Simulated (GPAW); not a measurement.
**Ti3AlN: density, localisation and related maps**

```
Ti Al N
1.0
     4.11701    0.00000    0.00000
     0.00000    4.11701    0.00000
     0.00000    0.00000    4.11701
Ti Al N
3 1 1
Direct
  0.00000 0.50000 0.50000
  0.50000 0.50000 0.00000
  0.50000 0.00000 0.50000
  0.00000 0.00000 0.00000
  0.50000 0.50000 0.50000
```

Space group Pm-3m; a structure from a database of computed crystals, not necessarily the ambient phase; computed pressure about −9 GPa in this cell.

Theory: Kohn-Sham DFT of a periodic cell, LDA, PAW data sets made by gpaw-setup for the functional in GPAW.

The density is the valence pseudo-density of a PAW calculation; it isn't the true density close to the nuclei.

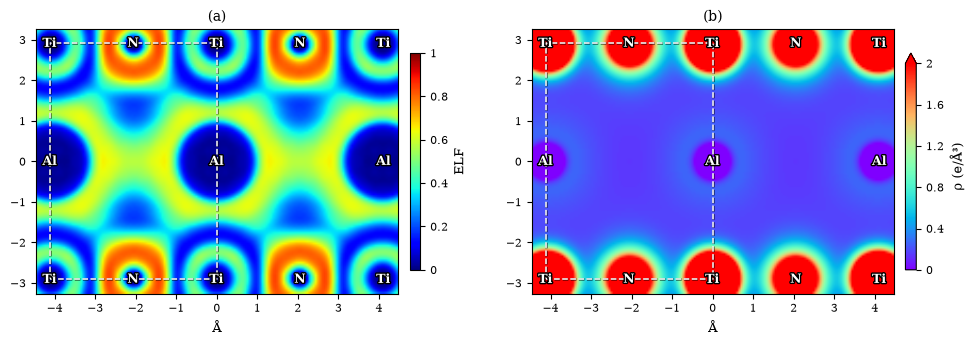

Figure 1. (a) ELF; (b) valence charge density (pseudo) on the (011) plane of the conventional cell.

> What do the fields say about this system?

Atoms in the plane: Ti, Al and N. Ti–N (2.06 Å): ρ is about 0.59 e/Å³ halfway; the ELF peaks at about 0.85 in the valence shell of N, 0.6 Å from its nucleus, and is about 0.20 at the midpoint (no localised pair shows between them). Ti–Al (2.91 Å): ρ at the midpoint is about 0.19 e/Å³; the ELF is about 0.40 at the midpoint. Between the atoms the lowest density in this plane is 0.14 e/Å³. The features right at Ti lie inside the PAW spheres, where the map follows smoothed inner orbitals and isn't to be read closely.

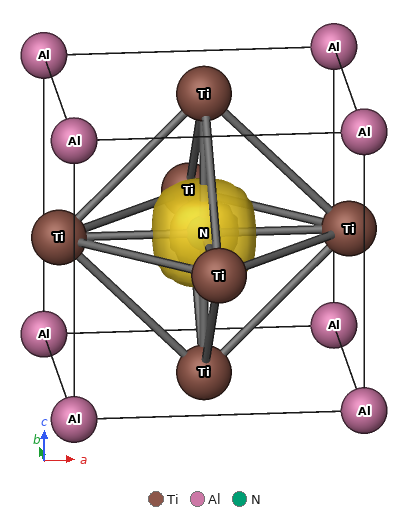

Figure 2. Isosurface of the electron localisation function at 0.75 (yellow), seen at an oblique angle. Only the valence region is drawn (cores and ρ < 0.01 e/Å³ removed). Sticks mark near contacts.

> Describe the localisation domains.

The surface consists of one region wrapped around N (its valence shell), counted in one cell of 5 atoms. Any copies at cell faces, edges or corners count once.


 Ti–Ti (2.91 Å): the ELF is about 0.20 at the midpoint; no shared electron pair shows on this line.

The GPAW run behind this (5 atoms in its input) took 28 s of wall time on one thread of Arm Neoverse V1. The host was shared with other jobs, which can slow a run.
